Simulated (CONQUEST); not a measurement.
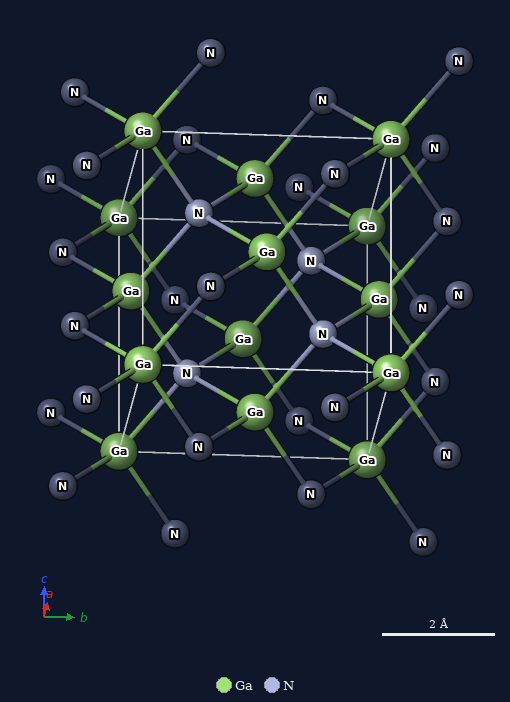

Figure 1. The input geometry (ball-and-stick view of the cell 2 times as large as that of the calculation, set on its symmetry axes, seen at an oblique angle; neighbours outside the cell are drawn fainter). Near neighbours in the crystal (not all of them lie inside the picture): Ga has 4 N at 1.94 Å; N has 4 Ga at 1.94 Å.

## Run report: GaN, single-point calculation at one volume of an equation of state

System: GaN (F-43m, 4 atoms in the cell).
Method: Kohn-Sham DFT of a periodic cell, PBE, PseudoDojo NC PBE, no spin polarisation (CONQUEST 1.3).

The structure derives from a Materials Project entry. It belongs to a series of runs on one base structure; here: volume scaled by 0.98.

### Input
```
IO.Title GaN
IO.Coordinates coords.dat
IO.FractionalAtomicCoords T
IO.Iprint 2
IO.Iprint_init 1
General.NumberOfSpecies 2
General.PseudopotentialType hamann
AtomMove.TypeOfRun static
AtomMove.FullStress T
Grid.PointsAlongX 36
Grid.PointsAlongY 36
Grid.PointsAlongZ 48
DM.SolutionMethod diagon
Diag.MPMesh T
Diag.GammaCentred T
Diag.MPMeshX 8
Diag.MPMeshY 8
Diag.MPMeshZ 6
Diag.kT 0.00183747
minE.SCTolerance 1e-6
SC.MaxIters 100
IO.AtomChargeOutput T
%block ChemicalSpeciesLabel
1 69.720 Ga
2 14.010 N
%endblock
```

Run on 1 thread of AMD EPYC (Zen 4), 16 GiB of memory available, shared host.

Run as:
```bash
Conquest
```

### The program's output
```
Simulation cell dimensions:     5.9820 a0 x     5.9820 a0 x     8.4598 a0

      Atomic coordinates (a0)
         Atom         X         Y         Z  Species
            1    0.0000    0.0000    0.0000        1
            2    2.9910    2.9910    4.2299        1
            3    0.0000    2.9910    6.3449        2
            4    2.9910    0.0000    2.1150        2

         Monkhorst-Pack mesh:   8 x   8 x   6 gamma-centred
        This calculation includes non-local pseudopotentials,
         with a maximum core radius of      8.05697590

    Job title: GaN
    Job to be run: static calculation

    Ground state search:
      Support functions represented with PAO basis
      1:1 PAO to SF mapping
      Non-spin-polarised electrons
      Solving for the K matrix using diagonalisation
      Using Fermi-Dirac smearing

    Integration grid size:     36 x   36 x   48

    Integration grid spacing:  0.166 a0 x 0.166 a0 x 0.176 a0

    Number of species:  2
    --------------------------------------------------------
    |   #  mass (au)  Charge (e)  SF Rad (a0)  NSF  Label  |
    --------------------------------------------------------
    |   1     69.720      13.000        8.284   14  Ga     |
    |   2     14.010       5.000        5.816    9  N      |
    --------------------------------------------------------
          SCF tolerance:                 0.00000100
          SCF iterations:               100

    The functional used will be GGA PBE96

           radial cut-off to be used is taken to be max PAO cut-off radius for this species:    8.056976

           greatest ang. mom. for making density from PAOs:  2

           radial cut-off to be used is taken to be max PAO cut-off radius for this species:    5.483972

           greatest ang. mom. for making density from PAOs:  2
    Minimum blocs/proc is      972. Maximum blocs/proc is      972
    set_atom_dens: In set_atomic_density, electrons :      36.000000000000
 matrix_size & matrix_size_padH =           46          46

    Screened ion int: energy:    -137.337097836340 Ha

    new_SC_potl: Starting.  Tolerance:  0.10000E-05

    PulayMixSC: Starting Pulay mixing, A_up =  0.500 A_dn =  0.500
    PulayMixSC: Spin non-polarised calculation.
          Harris-Foulkes Energy            :      -173.827070191465793 Ha
          (TS=0 as O(N) or entropic contribution is negligible)
          DFT Total Energy                 :      -173.452823303029305 Ha
          Total number of electrons        :        35.999999999999091
    PulayMixSC: Pulay iteration     1 residual:              0.76384E-02
          Harris-Foulkes Energy            :      -173.709330711101188 Ha
          (TS=0 as O(N) or entropic contribution is negligible)
          DFT Total Energy                 :      -173.652610171863500 Ha
          Total number of electrons        :        35.999998273500232
    PulayMixSC: Pulay iteration     2 residual:              0.39126E-02
          Harris-Foulkes Energy            :      -173.688904147069337 Ha
          (TS=0 as O(N) or entropic contribution is negligible)
          DFT Total Energy                 :      -173.688458924805644 Ha
          Total number of electrons        :        35.999995523091428
    PulayMixSC: Pulay iteration     3 residual:              0.94227E-03
          Harris-Foulkes Energy            :      -173.688632602240318 Ha
          (TS=0 as O(N) or entropic contribution is negligible)
          DFT Total Energy                 :      -173.688615170360237 Ha
          Total number of electrons        :        35.999992285428021
    PulayMixSC: Pulay iteration     4 residual:              0.72338E-04
          Harris-Foulkes Energy            :      -173.688620888582903 Ha
          (TS=0 as O(N) or entropic contribution is negligible)
          DFT Total Energy                 :      -173.688620783131000 Ha
          Total number of electrons        :        35.999992174901593
    PulayMixSC: Pulay iteration     5 residual:              0.15589E-04
          Harris-Foulkes Energy            :      -173.688620853948805 Ha
          (TS=0 as O(N) or entropic contribution is negligible)
          DFT Total Energy                 :      -173.688620851049734 Ha
          Total number of electrons        :        35.999992084857894
    PulayMixSC: Pulay iteration     6 residual:              0.22379E-05
          Harris-Foulkes Energy            :      -173.688620851278500 Ha
          (TS=0 as O(N) or entropic contribution is negligible)
          DFT Total Energy                 :      -173.688620851309281 Ha
          Total number of electrons        :        35.999992081672346
    PulayMixSC: Pulay iteration     7 residual:              0.87606E-07
    PulayMixSC: Reached SCF tolerance of  0.87606E-07 after      7 iterations
      | Number of electrons      =        35.999992
      |* band energy as 2Tr[K.H] =       -22.612087396934854 Ha
      |  screened ion-ion energy =      -137.337097836340149 Ha
      |  Ha correction           =         0.446993430232613 Ha
      |  XC correction           =       -14.186425486659040 Ha
      |* Harris-Foulkes energy   =      -173.688620851278500 Ha
      |* DFT total energy        =      -173.688620851309281 Ha
      |  estimated accuracy      =         0.000000000030781 Ha

    force: Forces on atoms (Ha/a0)
    force:  Atom   X              Y              Z
    force:     1  -0.0000000000   0.0000000000   0.0000000000
    force:     2  -0.0000000000   0.0000000000   0.0000000000
    force:     3   0.0000000000  -0.0000000000  -0.0000000000
    force:     4   0.0000000000  -0.0000000000  -0.0000000000

    force: Maximum force :        0.00000000(Ha/a0) on atom         1 in z direction
    force: Force Residual:        0.00000000 Ha/a0
    force: Total stress:        -13.46818922     0.00000000     0.00000000 GPa
                             0.00000000   -13.46818922     0.00000000
                             0.00000000     0.00000000   -14.15684166
    force: Average pressure:     13.69774003 GPa

    force: Finished force
    get_E_and_F: Change in energy during last step of electronic optimisation:  0.26703E-08

    BIBLIOGRAPHY: Please consider citing the following references in the conquest.bib file

    CONQUEST:         Bowler2002pt, Miyazaki2004, Nakata2020
    Basis:            Bowler2019
    DM:               Bowler:2006xr
    Pseudopotentials: Hamann2013, Bowler2019
    XC functional:    Perdew1996
```

### File coords.dat
```
    5.9820068075     0.0000000000     0.0000000000
    0.0000000000     5.9820068075     0.0000000000
    0.0000000000     0.0000000000     8.4598351574
4
  0.0000000000   0.0000000000   0.0000000000 1 T T T
  0.5000000000   0.5000000000   0.5000000000 1 T T T
  0.0000000000   0.5000000000   0.7500000000 2 T T T
  0.5000000000   0.0000000000   0.2500000000 2 T T T
```

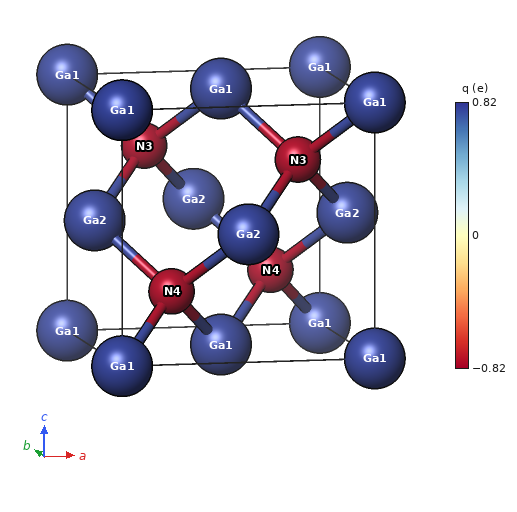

Figure 2. Mulliken charges, as the colour of each atom (ball-and-stick view of the cell 2 times as large as that of the calculation, set on its symmetry axes, seen slightly off an axis; atoms are numbered from 1 in the order of the input). By element: Ga +0.78 and N −0.78 e.

### Summary

```csv
quantity,value
outcome,converged
space group (tolerance 0.01 Å),F-43m (216)
electrons treated,36
free energy,−4726.3081 eV
Fermi energy,−5.717 eV
gap on the k-point mesh,2.37 eV
pressure,13.70 GPa
largest force (length of the vector),under 0.001 eV/Å
wall time,76 s
peak memory,0.67 GiB
```

### Remarks

Points of doubt noted for this run: small atomic basis. The cell is under a pressure of 13.7 GPa at this level, so it is not at its volume of zero pressure.
